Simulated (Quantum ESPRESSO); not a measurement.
## Run report: Ta2N, single-point calculation

Ta2N (P-3m1, 3 atoms in the cell), computed with Kohn-Sham DFT of a periodic cell, r2SCAN, SG15 PBE 1.2, no spin polarisation (Quantum ESPRESSO 7.5).

The structure derives from a Materials Project entry. The volume is scaled by 0.94.

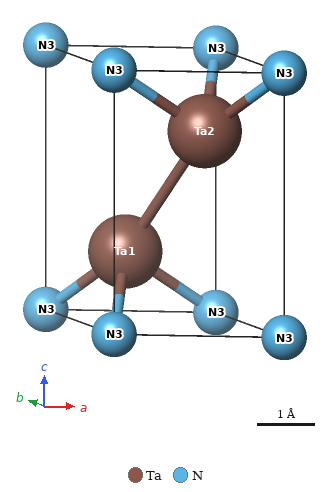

The structure (ball-and-stick view of the cell of the calculation, seen slightly off an axis; atoms are numbered from 1 in the order of the input). An atom can appear more than once, as a periodic image. Near neighbours in the periodic cell (some may lie outside the picture): Ta has 3 N at 2.14 Å and 12 Ta at 2.93 to 3.05 Å; N has 6 Ta at 2.14 Å.

The input
```
&CONTROL
  calculation = 'scf'
  prefix = 'pwscf'
  outdir = './tmp'
  pseudo_dir = './pseudo'
  tstress = .true.
  disk_io = 'nowf'
/
&SYSTEM
  ibrav = 0
  nat = 3
  ntyp = 2
  ecutwfc = 88
  nbnd = 40
  input_dft = 'r2scan'
  occupations = 'smearing'
  smearing = 'fd'
  degauss = 0.00367493
  nosym = .true.
  nr1 = 36
  nr2 = 36
  nr3 = 60
/
&ELECTRONS
  conv_thr = 1d-08
  electron_maxstep = 120
  mixing_beta = 0.5
/
ATOMIC_SPECIES
Ta   180.9479 Ta_ONCV_PBE-1.2.upf
N     14.0070 N_ONCV_PBE-1.2.upf
CELL_PARAMETERS angstrom
   3.0493158896    0.0000000000    0.0000000000
  -1.5246579448    2.6407850245    0.0000000000
   0.0000000000    0.0000000000    4.7704285953
ATOMIC_POSITIONS crystal
Ta     0.3333333333    0.6666666667    0.2547110000
Ta     0.6666666667    0.3333333333    0.7452890000
N      0.0000000000    0.0000000000    0.0000000000
K_POINTS automatic
4 4 2 0 0 0
```

Machine: 2 threads of Intel Xeon @ 2.90GHz (Ice Lake), 128 GiB of memory available, shared host.

Command:
```bash
OMP_NUM_THREADS=1 mpirun -n 2 pw.x -nk 2 -in pw.in > pw.out
```

Output
```
This program is part of the open-source Quantum ESPRESSO suite
     for quantum simulation of materials; please cite
         "P. Giannozzi et al., J. Phys.:Condens. Matter 21 395502 (2009);
         "P. Giannozzi et al., J. Phys.:Condens. Matter 29 465901 (2017);
         "P. Giannozzi et al., J. Chem. Phys. 152 154105 (2020);
          URL
     in publications or presentations arising from this work. More details at

     IMPORTANT: XC functional enforced from input :
     Exchange-correlation= R2SCAN
                           (   0   0   0   0   0 497 498)
     Any further DFT definition will be discarded
     Please, verify this is what you really want

     K-points division:     npool     =       2
     Subspace diagonalization in iterative solution of the eigenvalue problem:
     a serial algorithm will be used

     G-vector sticks info
     --------------------
     sticks:   dense  smooth     PW     G-vecs:    dense   smooth      PW
     Sum         805     805    253                28913    28913    5143

     Using Slab Decomposition

     bravais-lattice index     =            0
     lattice parameter (alat)  =       5.7624  a.u.
     unit-cell volume          =     259.2325 (a.u.)^3
     number of atoms/cell      =            3
     number of atomic types    =            2
     number of electrons       =        59.00
     number of Kohn-Sham states=           40
     kinetic-energy cutoff     =      88.0000  Ry
     charge density cutoff     =     352.0000  Ry
     scf convergence threshold =      1.0E-08
     mixing beta               =       0.5000
     number of iterations used =            8  plain     mixing
     Exchange-correlation= R2SCAN
                           (   0   0   0   0   0 497 498)

     celldm(1)=   5.762372  celldm(2)=   0.000000  celldm(3)=   0.000000
     celldm(4)=   0.000000  celldm(5)=   0.000000  celldm(6)=   0.000000

     crystal axes: (cart. coord. in units of alat)
               a(1) = (   1.000000   0.000000   0.000000 )
               a(2) = (  -0.500000   0.866025   0.000000 )
               a(3) = (   0.000000   0.000000   1.564426 )

     reciprocal axes: (cart. coord. in units 2 pi/alat)
               b(1) = (  1.000000  0.577350 -0.000000 )
               b(2) = (  0.000000  1.154701  0.000000 )
               b(3) = (  0.000000 -0.000000  0.639212 )

     PseudoPot. # 1 for Ta read from file:
     Ta_ONCV_PBE-1.2.upf
     Pseudo is Norm-conserving, Zval = 27.0
     Generated using ONCVPSP code by D. R. Hamann
     Using radial grid of  602 points,  8 beta functions with:
                l(1) =   0
                l(2) =   0
                l(3) =   1
                l(4) =   1
                l(5) =   2
                l(6) =   2
                l(7) =   3
                l(8) =   3

     PseudoPot. # 2 for N  read from file:
     N_ONCV_PBE-1.2.upf
     Pseudo is Norm-conserving, Zval =  5.0
     Generated using ONCVPSP code by D. R. Hamann
     Using radial grid of  602 points,  4 beta functions with:
                l(1) =   0
                l(2) =   0
                l(3) =   1
                l(4) =   1

     atomic species   valence    mass     pseudopotential
     Ta               27.00   180.94790     Ta( 1.00)
     N                 5.00    14.00700     N ( 1.00)

     No symmetry found

   Cartesian axes

     site n.     atom                  positions (alat units)
         1        Ta     tau(   1) = (  -0.0000000   0.5773503   0.3984765  )
         2        Ta     tau(   2) = (   0.5000000   0.2886751   1.1659494  )
         3        N      tau(   3) = (   0.0000000   0.0000000   0.0000000  )

     number of k points=    20  Fermi-Dirac smearing, width (Ry)=  0.0037
                       cart. coord. in units 2pi/alat
        k(    1) = (   0.0000000   0.0000000   0.0000000), wk =   0.0625000
        k(    2) = (   0.0000000   0.0000000  -0.3196061), wk =   0.0625000
        k(    3) = (   0.0000000   0.2886751   0.0000000), wk =   0.1250000
        k(    4) = (   0.0000000   0.2886751  -0.3196061), wk =   0.1250000
        k(    5) = (   0.0000000  -0.5773503   0.0000000), wk =   0.0625000
        k(    6) = (   0.0000000  -0.5773503  -0.3196061), wk =   0.0625000
        k(    7) = (   0.2500000   0.1443376   0.0000000), wk =   0.1250000
        k(    8) = (   0.2500000   0.1443376  -0.3196061), wk =   0.1250000
        k(    9) = (   0.2500000   0.4330127   0.0000000), wk =   0.1250000
        k(   10) = (   0.2500000   0.4330127  -0.3196061), wk =   0.1250000
        k(   11) = (   0.2500000  -0.4330127   0.0000000), wk =   0.1250000
        k(   12) = (   0.2500000  -0.4330127  -0.3196061), wk =   0.1250000
        k(   13) = (   0.2500000  -0.1443376   0.0000000), wk =   0.1250000
        k(   14) = (   0.2500000  -0.1443376  -0.3196061), wk =   0.1250000
        k(   15) = (  -0.5000000  -0.2886751   0.0000000), wk =   0.0625000
        k(   16) = (  -0.5000000  -0.2886751  -0.3196061), wk =   0.0625000
        k(   17) = (  -0.5000000   0.0000000   0.0000000), wk =   0.1250000
        k(   18) = (  -0.5000000   0.0000000  -0.3196061), wk =   0.1250000
        k(   19) = (  -0.5000000  -0.8660254   0.0000000), wk =   0.0625000
        k(   20) = (  -0.5000000  -0.8660254  -0.3196061), wk =   0.0625000

     Dense  grid:    28913 G-vectors     FFT dimensions: (  36,  36,  60)

     WARNING: libxc functional with ID  497 depends
      on external parameters: check the user_guide of
      QE if you need to modify them or to check their
      default values.

     WARNING: libxc functional with ID  498 depends
      on external parameters: check the user_guide of
      QE if you need to modify them or to check their
      default values.

     Initial potential from superposition of free atoms

     starting charge      58.8187, renormalised to      59.0000
     Starting wfcs are random

     Self-consistent Calculation

     iteration #  1     ecut=    88.00 Ry     beta= 0.50
     Davidson diagonalization with overlap
     ethr =  1.00E-02,  avg # of iterations = 10.4

     total energy              =   -1010.27038980 Ry
     estimated scf accuracy    <     111.01491919 Ry

     iteration #  2     ecut=    88.00 Ry     beta= 0.50
     Davidson diagonalization with overlap
     ethr =  1.00E-02,  avg # of iterations =  1.0

     total energy              =   -1010.66248940 Ry
     estimated scf accuracy    <      36.30870386 Ry

     iteration #  3     ecut=    88.00 Ry     beta= 0.50
     Davidson diagonalization with overlap
     ethr =  1.00E-02,  avg # of iterations =  2.0

     total energy              =   -1010.20944074 Ry
     estimated scf accuracy    <       8.17592037 Ry

     iteration #  4     ecut=    88.00 Ry     beta= 0.50
     Davidson diagonalization with overlap
     ethr =  1.00E-02,  avg # of iterations =  1.7

     total energy              =   -1010.81765840 Ry
     estimated scf accuracy    <       1.18623258 Ry

     iteration #  5     ecut=    88.00 Ry     beta= 0.50
     Davidson diagonalization with overlap
     ethr =  2.01E-03,  avg # of iterations =  1.0

     total energy              =   -1010.88277910 Ry
     estimated scf accuracy    <       0.01003557 Ry

     iteration #  6     ecut=    88.00 Ry     beta= 0.50
     Davidson diagonalization with overlap
     ethr =  1.70E-05,  avg # of iterations =  3.0

     total energy              =   -1010.88339830 Ry
     estimated scf accuracy    <       0.01530844 Ry

     iteration #  7     ecut=    88.00 Ry     beta= 0.50
     Davidson diagonalization with overlap
     ethr =  1.70E-05,  avg # of iterations =  1.0

     total energy              =   -1010.88341430 Ry
     estimated scf accuracy    <       0.00406588 Ry

     iteration #  8     ecut=    88.00 Ry     beta= 0.50
     Davidson diagonalization with overlap
     ethr =  6.89E-06,  avg # of iterations =  1.0

     total energy              =   -1010.88357987 Ry
     estimated scf accuracy    <       0.00108816 Ry

     iteration #  9     ecut=    88.00 Ry     beta= 0.50
     Davidson diagonalization with overlap
     ethr =  1.84E-06,  avg # of iterations =  1.1

     total energy              =   -1010.88363937 Ry
     estimated scf accuracy    <       0.00002059 Ry

     iteration # 10     ecut=    88.00 Ry     beta= 0.50
     Davidson diagonalization with overlap
     ethr =  3.49E-08,  avg # of iterations =  1.4

     total energy              =   -1010.88364069 Ry
     estimated scf accuracy    <       0.00000252 Ry

     iteration # 11     ecut=    88.00 Ry     beta= 0.50
     Davidson diagonalization with overlap
     ethr =  4.27E-09,  avg # of iterations =  1.1

     total energy              =   -1010.88364079 Ry
     estimated scf accuracy    <       0.00000054 Ry

     iteration # 12     ecut=    88.00 Ry     beta= 0.50
     Davidson diagonalization with overlap
     ethr =  9.18E-10,  avg # of iterations =  1.0

     total energy              =   -1010.88364080 Ry
     estimated scf accuracy    <       0.00000019 Ry

     iteration # 13     ecut=    88.00 Ry     beta= 0.50
     Davidson diagonalization with overlap
     ethr =  3.27E-10,  avg # of iterations =  1.0

     total energy              =   -1010.88364080 Ry
     estimated scf accuracy    <       0.00000004 Ry

     iteration # 14     ecut=    88.00 Ry     beta= 0.50
     Davidson diagonalization with overlap
     ethr =  6.43E-11,  avg # of iterations =  1.4

     End of self-consistent calculation

          k = 0.0000 0.0000 0.0000 (  3573 PWs)   bands (ev):

   -39.5141 -39.4088  -6.4553  -5.5157  -5.5157  -5.3711  -5.3711  -5.3079
    11.1293  11.3166  11.3174  11.3174  11.3394  11.3482  11.3482  11.3502
    11.3502  11.3581  11.3840  11.3840  11.4099  11.4139  12.3598  22.0042
    24.3943  24.3943  25.7976  30.2045  30.6733  30.6733  31.1867  31.1867
    31.2458  32.1326  32.1326  36.6107  38.1518  38.1518  42.2320  45.0528

          k = 0.0000 0.0000-0.3196 (  3626 PWs)   bands (ev):

   -39.4661 -39.4573  -5.9430  -5.8686  -5.4581  -5.4581  -5.4292  -5.4292
    11.1356  11.3040  11.3040  11.3274  11.3274  11.3283  11.3477  11.3621
    11.3843  11.3843  11.3867  11.3867  11.4117  11.4121  12.5741  21.3987
    24.1861  24.1861  27.8429  28.1127  29.7097  29.7097  32.9029  33.3548
    33.3548  33.5657  33.7193  33.7193  34.9350  34.9350  42.2429  45.5278

          k = 0.0000 0.2887 0.0000 (  3613 PWs)   bands (ev):

   -39.4763 -39.3979  -6.2521  -5.8904  -5.7173  -5.6398  -5.4065  -5.3951
    11.1597  11.3297  11.3338  11.3357  11.3450  11.3480  11.3507  11.3594
    11.3637  11.3693  11.3720  11.3760  11.3863  11.4001  12.8088  22.4736
    23.2582  24.3125  26.9051  27.9261  29.0833  31.0240  32.0139  32.4299
    32.9574  34.3767  35.4614  35.9903  37.3224  40.1252  42.2398  44.0579

          k = 0.0000 0.2887-0.3196 (  3620 PWs)   bands (ev):

   -39.4405 -39.4339  -6.1128  -6.0034  -5.5903  -5.5589  -5.5343  -5.5141
    11.1632  11.3199  11.3206  11.3363  11.3374  11.3490  11.3628  11.3652
    11.3735  11.3761  11.3768  11.3778  11.3889  11.3913  12.8307  22.5565
    23.4083  24.3388  27.1041  28.0401  28.7812  31.0372  31.6933  32.7338
    32.9104  33.8546  34.5684  36.7050  37.0813  38.0327  43.6342  45.2854

          k = 0.0000-0.5774 0.0000 (  3626 PWs)   bands (ev):

   -39.4299 -39.3953  -6.2732  -6.0241  -5.9398  -5.7491  -5.5818  -5.4543
    11.1547  11.3271  11.3313  11.3473  11.3475  11.3502  11.3549  11.3623
    11.3714  11.3735  11.3788  11.3861  11.3886  11.4010  13.1003  21.9624
    23.9111  24.0385  25.9779  28.0120  29.4516  32.8308  32.9690  34.9558
    35.1280  35.4644  35.5137  35.5714  37.2436  40.7749  41.0659  42.3744

          k = 0.0000-0.5774-0.3196 (  3612 PWs)   bands (ev):

   -39.4141 -39.4111  -6.3572  -6.2926  -5.6080  -5.5990  -5.5819  -5.5665
    11.1670  11.3240  11.3391  11.3398  11.3453  11.3469  11.3626  11.3687
    11.3704  11.3710  11.3754  11.3807  11.3875  11.3921  13.0444  21.9158
    23.7279  24.3545  27.4360  28.5259  28.7131  30.6076  31.5994  34.4280
    34.7248  35.1455  35.5763  38.2655  38.2777  39.6331  40.8377  43.7267

          k = 0.2500 0.1443 0.0000 (  3613 PWs)   bands (ev):

   -39.4763 -39.3979  -6.2521  -5.8904  -5.7173  -5.6398  -5.4065  -5.3951
    11.1597  11.3297  11.3338  11.3357  11.3450  11.3480  11.3507  11.3594
    11.3637  11.3693  11.3720  11.3760  11.3863  11.4001  12.8088  22.4736
    23.2582  24.3125  26.9051  27.9261  29.0833  31.0240  32.0139  32.4299
    32.9574  34.3767  35.4614  35.9903  37.3224  40.1252  42.2398  44.0579

          k = 0.2500 0.1443-0.3196 (  3620 PWs)   bands (ev):

   -39.4405 -39.4339  -6.1128  -6.0034  -5.5903  -5.5589  -5.5343  -5.5141
    11.1632  11.3199  11.3206  11.3363  11.3374  11.3490  11.3628  11.3652
    11.3735  11.3761  11.3768  11.3778  11.3889  11.3913  12.8307  22.5565
    23.4083  24.3388  27.1041  28.0401  28.7812  31.0372  31.6933  32.7338
    32.9104  33.8546  34.5684  36.7050  37.0813  38.0327  43.6342  45.2854

          k = 0.2500 0.4330 0.0000 (  3611 PWs)   bands (ev):

   -39.4301 -39.3951  -6.1446  -5.9822  -5.9447  -5.7713  -5.6237  -5.5723
    11.1655  11.3287  11.3293  11.3387  11.3418  11.3574  11.3579  11.3624
    11.3737  11.3752  11.3813  11.3814  11.3857  11.3909  13.1027  22.5321
    23.6820  24.0784  27.1235  27.5129  28.2331  31.9632  33.2614  33.8688
    33.9402  34.9360  36.0419  37.3494  37.9744  41.5012  41.5660  43.6433

          k = 0.2500 0.4330-0.3196 (  3608 PWs)   bands (ev):

   -39.4141 -39.4111  -6.2330  -6.1733  -5.8262  -5.8091  -5.4955  -5.4865
    11.1773  11.3330  11.3353  11.3412  11.3503  11.3510  11.3564  11.3605
    11.3647  11.3688  11.3711  11.3739  11.3862  11.3919  13.1114  22.6716
    23.1740  23.9504  28.1678  28.3942  28.6789  30.7011  31.0961  33.2339
    34.8638  35.6285  35.8796  36.6047  39.5497  39.7510  41.6793  42.5016

          k = 0.2500-0.4330 0.0000 (  3611 PWs)   bands (ev):

   -39.4301 -39.3951  -6.1446  -5.9822  -5.9447  -5.7713  -5.6237  -5.5723
    11.1655  11.3287  11.3293  11.3387  11.3418  11.3574  11.3579  11.3624
    11.3737  11.3752  11.3813  11.3814  11.3857  11.3909  13.1027  22.5321
    23.6820  24.0784  27.1235  27.5129  28.2331  31.9632  33.2614  33.8688
    33.9402  34.9360  36.0419  37.3494  37.9744  41.5012  41.5660  43.6432

          k = 0.2500-0.4330-0.3196 (  3608 PWs)   bands (ev):

   -39.4141 -39.4111  -6.2330  -6.1733  -5.8262  -5.8091  -5.4955  -5.4865
    11.1773  11.3330  11.3353  11.3412  11.3503  11.3510  11.3564  11.3605
    11.3647  11.3688  11.3711  11.3739  11.3862  11.3919  13.1114  22.6716
    23.1740  23.9504  28.1678  28.3942  28.6789  30.7011  31.0961  33.2339
    34.8638  35.6285  35.8796  36.6047  39.5497  39.7510  41.6793  42.5016

          k = 0.2500-0.1443 0.0000 (  3613 PWs)   bands (ev):

   -39.4763 -39.3979  -6.2521  -5.8904  -5.7173  -5.6398  -5.4065  -5.3951
    11.1597  11.3297  11.3338  11.3357  11.3450  11.3480  11.3507  11.3594
    11.3637  11.3693  11.3720  11.3760  11.3863  11.4001  12.8088  22.4736
    23.2582  24.3125  26.9051  27.9261  29.0833  31.0240  32.0139  32.4299
    32.9574  34.3767  35.4614  35.9903  37.3224  40.1252  42.2398  44.0579

          k = 0.2500-0.1443-0.3196 (  3620 PWs)   bands (ev):

   -39.4405 -39.4339  -6.1128  -6.0034  -5.5903  -5.5589  -5.5343  -5.5141
    11.1632  11.3199  11.3206  11.3363  11.3374  11.3490  11.3628  11.3652
    11.3735  11.3761  11.3768  11.3778  11.3889  11.3913  12.8307  22.5565
    23.4083  24.3388  27.1041  28.0401  28.7812  31.0372  31.6933  32.7338
    32.9104  33.8546  34.5684  36.7050  37.0813  38.0327  43.6342  45.2854

          k =-0.5000-0.2887 0.0000 (  3626 PWs)   bands (ev):

   -39.4299 -39.3953  -6.2732  -6.0241  -5.9398  -5.7491  -5.5818  -5.4543
    11.1547  11.3271  11.3313  11.3473  11.3475  11.3502  11.3549  11.3623
    11.3714  11.3735  11.3788  11.3861  11.3886  11.4010  13.1003  21.9624
    23.9111  24.0385  25.9779  28.0120  29.4516  32.8308  32.9690  34.9558
    35.1280  35.4644  35.5137  35.5714  37.2436  40.7749  41.0659  42.3744

          k =-0.5000-0.2887-0.3196 (  3612 PWs)   bands (ev):

   -39.4141 -39.4111  -6.3572  -6.2926  -5.6080  -5.5990  -5.5819  -5.5665
    11.1670  11.3240  11.3391  11.3398  11.3453  11.3469  11.3626  11.3687
    11.3704  11.3710  11.3754  11.3807  11.3875  11.3921  13.0444  21.9158
    23.7279  24.3545  27.4360  28.5259  28.7131  30.6076  31.5994  34.4280
    34.7248  35.1455  35.5763  38.2655  38.2777  39.6331  40.8377  43.7266

          k =-0.5000 0.0000 0.0000 (  3611 PWs)   bands (ev):

   -39.4301 -39.3951  -6.1446  -5.9822  -5.9447  -5.7713  -5.6237  -5.5723
    11.1655  11.3287  11.3293  11.3387  11.3418  11.3574  11.3579  11.3624
    11.3737  11.3752  11.3813  11.3814  11.3857  11.3909  13.1027  22.5321
    23.6820  24.0784  27.1235  27.5129  28.2331  31.9632  33.2614  33.8688
    33.9402  34.9360  36.0419  37.3494  37.9744  41.5012  41.5660  43.6432

          k =-0.5000 0.0000-0.3196 (  3608 PWs)   bands (ev):

   -39.4141 -39.4111  -6.2330  -6.1733  -5.8262  -5.8091  -5.4955  -5.4865
    11.1773  11.3330  11.3353  11.3412  11.3503  11.3510  11.3564  11.3605
    11.3647  11.3688  11.3711  11.3739  11.3862  11.3919  13.1114  22.6716
    23.1740  23.9504  28.1678  28.3942  28.6789  30.7011  31.0961  33.2339
    34.8638  35.6285  35.8796  36.6047  39.5497  39.7510  41.6793  42.5016

          k =-0.5000-0.8660 0.0000 (  3626 PWs)   bands (ev):

   -39.4299 -39.3953  -6.2732  -6.0241  -5.9398  -5.7491  -5.5818  -5.4543
    11.1547  11.3271  11.3313  11.3473  11.3475  11.3502  11.3549  11.3623
    11.3714  11.3735  11.3788  11.3861  11.3886  11.4010  13.1003  21.9624
    23.9111  24.0385  25.9779  28.0120  29.4516  32.8308  32.9690  34.9558
    35.1280  35.4644  35.5137  35.5714  37.2436  40.7749  41.0659  42.3744

          k =-0.5000-0.8660-0.3196 (  3612 PWs)   bands (ev):

   -39.4141 -39.4111  -6.3572  -6.2926  -5.6080  -5.5990  -5.5819  -5.5665
    11.1670  11.3240  11.3391  11.3398  11.3453  11.3469  11.3626  11.3687
    11.3704  11.3710  11.3754  11.3807  11.3875  11.3921  13.0444  21.9158
    23.7279  24.3545  27.4360  28.5259  28.7131  30.6076  31.5994  34.4280
    34.7248  35.1455  35.5763  38.2655  38.2777  39.6331  40.8377  43.7266

     the Fermi energy is    30.9996 ev

!    total energy              =   -1010.88364081 Ry
     estimated scf accuracy    <          1.7E-09 Ry
     smearing contrib. (-TS)   =      -0.00239607 Ry
     internal energy E=F+TS    =   -1010.88124474 Ry

     The total energy is F=E-TS. E is the sum of the following terms:
     one-electron contribution =    -242.62933959 Ry
     hartree contribution      =     196.34488063 Ry
     xc contribution           =     -84.26244007 Ry
     ewald contribution        =    -880.33434570 Ry

     convergence has been achieved in  14 iterations

     Computing stress (Cartesian axis) and pressure

          total   stress  (Ry/bohr**3)                   (kbar)     P=       37.53
   0.00007959   0.00000000  -0.00000000           11.71        0.00       -0.00
   0.00000000   0.00007959   0.00000000            0.00       11.71        0.00
  -0.00000000   0.00000000   0.00060614           -0.00        0.00       89.17

=------------------------------------------------------------------------------=
   JOB DONE.
=------------------------------------------------------------------------------=
```

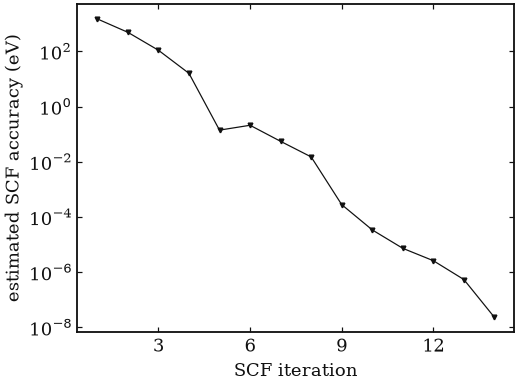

Convergence of the self-consistent field: estimated SCF accuracy against the iteration. The field takes 14 iterations in all.

Key numbers

| quantity | value |
| --- | --- |
| outcome | converged |
| space group (tolerance 0.01 Å) | P-3m1 (164) |
| electrons treated | 59 |
| free energy | −13753.7726 eV |
| gap on the k-point mesh | none (metallic) |
| pressure | 3.75 GPa |
| wall time | 76 s (CPU time 2.5 min) |
| peak memory | 0.22 GiB |

Notes

Further notes kept with the run: potentials made for another functional. Points of doubt noted for this run: coarse mesh; potentials made for another functional. Spin–orbit coupling is left out, which matters for Ta. The cell holds an odd number of electrons but the run has no spin polarisation. The k-point mesh may be coarse for a cell of this size, so the results may not be converged.
